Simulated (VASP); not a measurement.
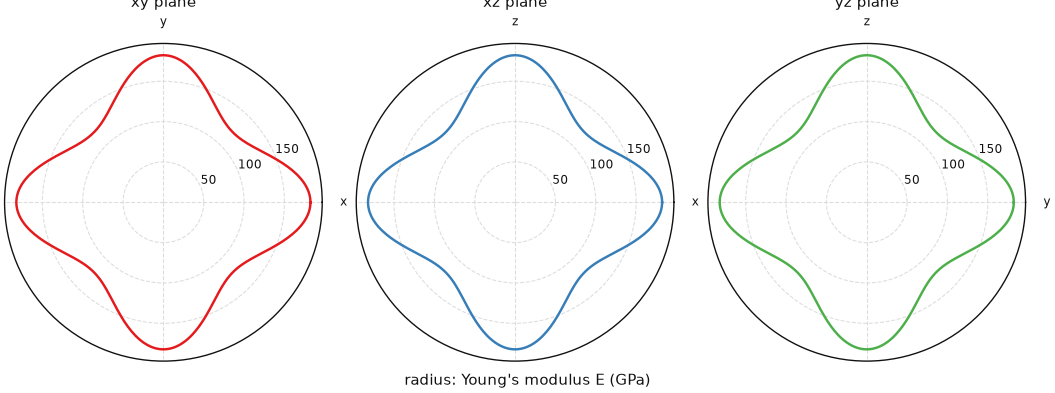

The figure shows the Young's modulus as a function of direction in the xy, xz and yz planes for LuAs, space group Fm-3m (No. 225).

Starting cell:
```xyz
2
Lattice="0.0000 2.8545 2.8545 2.8545 0.0000 2.8545 2.8545 2.8545 0.0000" Properties=species:S:1:pos:R:3 pbc="T T T"
Lu    2.8545    2.8545    2.8545
As    0.0000    0.0000    0.0000
```

Computed with VASP 6.6.1: plane-wave DFT, no spin polarisation; elastic constants in Voigt order on the axes of the given cell. Level: PBE.

```csv
setting,value
k mesh,6×6×6
occupations,Fermi–Dirac
smearing width,0.05 eV
potentials,"VASP PAW PBE potentials, recommended"
wave cutoff,600 eV
read at,relaxed cell
```

The cell shown is the relaxed one, at which the result was read.

Question: Between which limits does E lie over all directions?

Answer: Over all directions E runs from 110 to 182 GPa, a ratio of 1.66.

Question: What is E along the Cartesian axes and along their diagonal?

Answer: E is 182 GPa along x, y and z alike, and 110 GPa along the body diagonal x + y + z.

Cost: the PBE elastic-constant run behind this (2 atoms in its input) needed 7.1 min of wall time on one MPI rank of Intel Xeon 6975P-C (Granite Rapids). Launch command: `mpirun -np 1 vasp_std > vasp.out`. The host was shared, so the time is rough.
